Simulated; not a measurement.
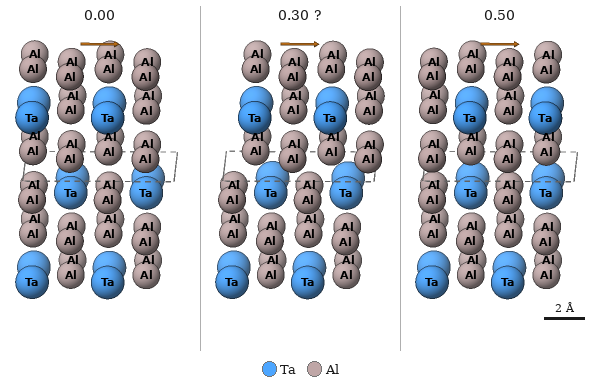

Crystalline TaAl3 (I4/mmm): the crystal above a cut along the (0 0 1) plane of the conventional cell (between a plane of Al/Ta below and one of Al above, 2.14 Å apart) is slid rigidly by fractions of an in-plane lattice vector 3.86 Å long (a generalised stacking fault). One cut stands in each cell, which starts 17.1 Å high; nothing is relaxed, and the dashed outline marks the cut, the arrow on top the direction of slip. Style: spheres-only. Shown: the layers on both sides of the cut, from the side, nearly along the cut plane.

All numbers below come from an electronic-structure code, DFT PBE, scalar-relativistic, plane waves, PAW. (plane-wave cutoff 420 eV; k-point mesh 12 × 12 × 3; occupations gaussian; smearing width 0.15 eV; no spin polarisation). Energies (free energies at the smearing named) are counted from the relaxed crystal.

```tsv
slip (fraction of the lattice vector)	γ (mJ/m²)
0.00	0
0.10	317
0.20	1294
0.30	?
0.40	4440
0.50	5138
```

### Estimate the missing energy from the other rows, and compare with the calculation.

A straight line between the two neighbours gives 2867 mJ/m². A cubic through the four nearest rows (0.10, 0.20, 0.40, 0.50) gives, with Lagrange weights, (−0.1667)(317) + (0.6667)(1294) + (0.6667)(4440) + (−0.1667)(5138) = 2914 mJ/m². The calculation gives 2848 mJ/m², so the cubic is 66 mJ/m² too high and the straight line 19 mJ/m² too high, as the curve bends upwards here.

The whole profile:

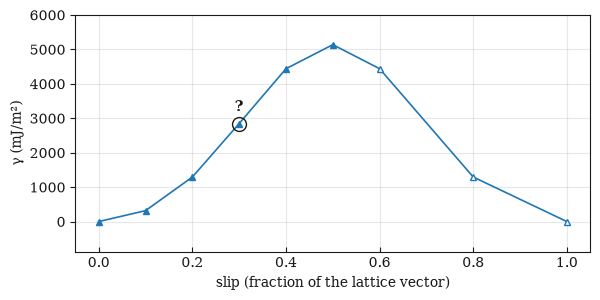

Run times: 6 of the runs behind this (PBE single point; inputs of 16 atoms) took 35 s to 2.2 min of wall time each (median 92 s), on 2 threads of Arm Neoverse V1. Launch command: `dft run input.yaml --threads 2 --pin off --max-ram 5120MiB --backend cpu --events-out ev --progress --plain --runs-dir out`. The hosts were shared with other jobs. The program was a development build.
